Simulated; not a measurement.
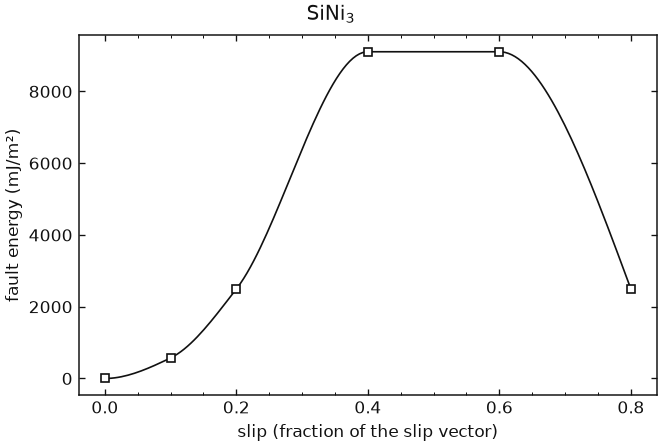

Plotted: fault energy against slip for SiNi₃, space group Pm-3m (No. 221).

Starting cell:
```yaml
crystal:
  lattice:
    - [0.00000, 0.00000, -3.50626]
    - [-3.50626, 3.50626, 0.00000]
    - [7.01252, 7.01252, 0.00000]
  atoms:
    - { symbol: Si, position: [0.00000, 0.50000, 0.06250] }
    - { symbol: Si, position: [0.00000, 0.00000, 0.31250] }
    - { symbol: Si, position: [0.00000, 0.50000, 0.56250] }
    - { symbol: Si, position: [0.00000, 0.00000, 0.81250] }
    - { symbol: Ni, position: [0.50000, 0.25000, 0.93750] }
    - { symbol: Ni, position: [0.50000, 0.75000, 0.18750] }
    - { symbol: Ni, position: [0.50000, 0.25000, 0.43750] }
    - { symbol: Ni, position: [0.50000, 0.75000, 0.68750] }
    - { symbol: Ni, position: [0.50000, 0.25000, 0.18750] }
    - { symbol: Ni, position: [0.50000, 0.75000, 0.43750] }
    - { symbol: Ni, position: [0.50000, 0.25000, 0.68750] }
    - { symbol: Ni, position: [0.50000, 0.75000, 0.93750] }
    - { symbol: Ni, position: [0.00000, 0.00000, 0.06250] }
    - { symbol: Ni, position: [0.00000, 0.50000, 0.31250] }
    - { symbol: Ni, position: [0.00000, 0.00000, 0.56250] }
    - { symbol: Ni, position: [0.00000, 0.50000, 0.81250] }
```

Calculation: rigid slide of a crystal across a plane by tilting cell vector c, one fault a cell, unrelaxed, by plane-wave density functional theory with PAW datasets, free energies less that of the undisturbed cell; scalar-relativistic. Level: PBE, no spin polarisation.

wave cutoff 420 eV; k mesh 13×10×5; occupations Gaussian; smearing width 0.15 eV; k shift (0, 0, 0) (mesh steps); start relaxed; height of the cut 0 (fraction of cell vector c); slip vector (1, 0) (multiples of cell vectors a and b).

The points at slip 0.6 and 0.8 follow from computed ones by symmetry.

From this curve and the settings, what does the calculation give for the shear traction at the same points?

The shear traction goes from 0 GPa at slip 0.0 to −76 GPa at 0.8, not monotonically, with a high of 78 GPa at 0.4 and a low of −78 GPa at 0.6.

```
slip (fraction of the slip vector)  shear traction (GPa)
                               0.0                     0
                               0.1                    34
                               0.2                    76
                               0.4                    78
                               0.6                   -78
                               0.8                   -76
```

Note: no spin polarisation, a magnetic state may lie lower.

Timing: 4 of the runs behind this (PBE single point; inputs of 16 atoms) took 51 s to 3.5 min of wall time each, on 2 threads of Intel Xeon 6975P-C (Granite Rapids). Launch command: `dft run input.yaml --threads 2 --pin off --max-ram 5120MiB --backend cpu --events-out ev --progress --plain --runs-dir out`. The hosts were shared with other jobs. The program was a development build.
